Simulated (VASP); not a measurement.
System: Al2O3, space group R-3, 10 atoms in the primitive cell.

```
Al O
1.0
     2.39880    1.38495    4.46271
    -2.39880    1.38495    4.46271
     0.00000   -2.76990    4.46271
Al O
4 6
Cartesian
  0.0000 0.0000 9.2806
  0.0000 0.0000 4.1075
  0.0000 0.0000 6.6941
  0.0000 0.0000 0.0000
  -0.6910 -1.2973 5.4640
  -1.4690 -0.0502 7.9241
  0.7780 -1.2471 7.9241
  -0.7780 1.2471 5.4640
  1.4690 0.0502 5.4640
  0.6910 1.2973 7.9241
```

VASP; LDA, VASP PAW LDA potentials, release 64 (Al, O), no spin polarisation, no spin-orbit coupling, 5×5×5 k mesh, 520 eV cutoff, Fermi-Dirac smearing of 0.05 eV.

Predict the main features of the band structure. The path is Γ–L–B1|B–Z–Γ–X|Q–F–P1–Z|L–P.

An insulator. The gap along this path is 5.98 eV, from the valence-band top between Γ and X to the conduction-band bottom at Γ; the smallest direct gap, at Γ, is only slightly larger at 6.01 eV. At Γ the top valence band lies only 0.02 eV lower. The direct gaps are 6.01 eV at Γ and 8.24 eV at Z.

LDA, GGA and most meta-GGA functionals understate gaps. The usual form of Al2O3 is corundum. In reduced coordinates of the cell that was run, L is (0.5, 0, 0), B1 is (0.5, 0.231, −0.231), B is (0.769, 0.5, 0.231), Z is (0.5, 0.5, 0.5), X is (0.365, 0, −0.365), Q is (0.635, 0.365, 0), F is (0.5, 0.5, 0), P1 is (0.635, 0.635, 0.231) and P is (0.769, 0.365, 0.365).

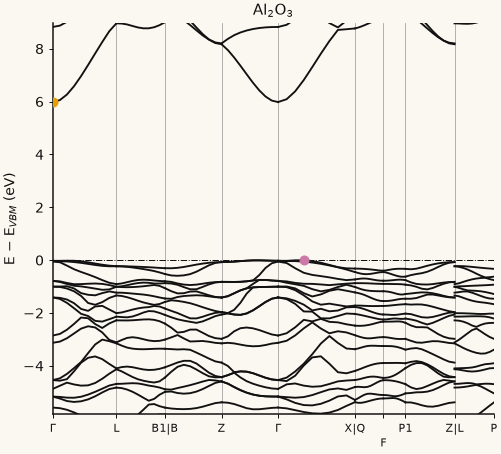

Band structure. Energies are counted from the top of the valence band.

Cost: the LDA band structure behind this (10 atoms in its input) needed 3.9 min of wall time on one MPI rank of Intel Xeon Platinum 8375C (Ice Lake). Command: `mpirun -np 1 vasp_std > vasp.out`. The host was shared with other jobs.
